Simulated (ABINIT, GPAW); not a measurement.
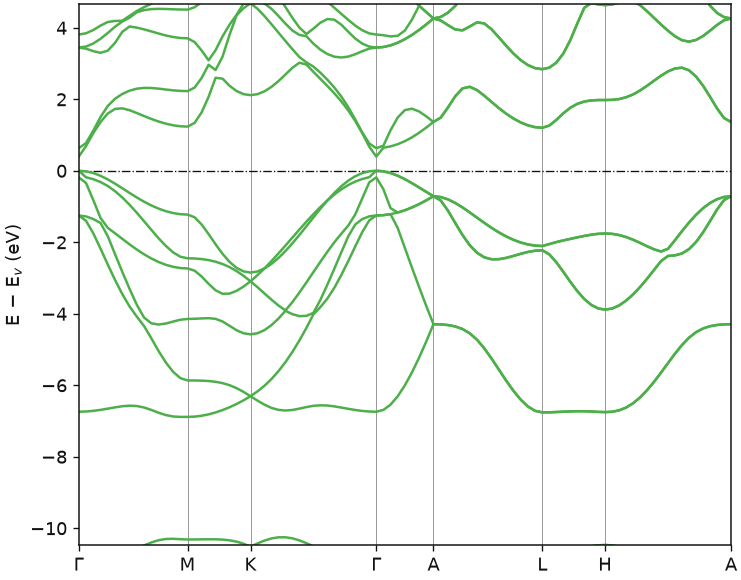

Band structure. Energies are counted from the top of the valence band. The path runs straight from each named point to the next.

Which system does the plot belong to?
A. wurtzite GaAs, space group P6_3mc, 4 atoms in the cell (a = 3.994 Å, c = 6.586 Å (hexagonal axes)); PBEsol
B. BaTiO3, space group R3m (No. 160), 5 atoms in the primitive cell (a = 5.655 Å, c = 6.955 Å (hexagonal axes)); PBEsol
C. rocksalt MnO, space group Fm-3m, 2 atoms in the primitive cell (cubic a = 4.448 Å); PBEsol+U

Answer. A. The bands leave a gap. The gap along this path is 0.39 eV and direct: both edges lie at Γ. Two bands meet at the valence-band top at Γ: it is doubly degenerate (spin aside). The next level lies only 0.19 eV lower. The top valence band spans 2.8 eV and the lowest conduction band 2.6 eV. A hexagonal (primitive) lattice: the path Γ–M–K–Γ–A–L–H–A runs through the special points of its Brillouin zone.

Level of theory: PBEsol, JTH PAW PBE v2.0, no spin polarisation, no spin-orbit coupling, 8×8×4 k mesh, 463 eV cutoff, Fermi-Dirac smearing of 0.05 eV; code ABINIT 10.8.3 (patched build).

The PAW data sets were made with another functional. Spin-orbit coupling is left out, which matters for As. LDA, GGA and most meta-GGA functionals understate gaps. The usual form of GaAs is zincblende.

Wall times: PBEsol+U band structure in GPAW (2 atoms), 1.8 min on one thread of Arm Neoverse V1; PBEsol band structure in GPAW (5 atoms), 3.4 min on one thread of Arm Neoverse V2. The hosts were shared with other jobs, which can slow a run.
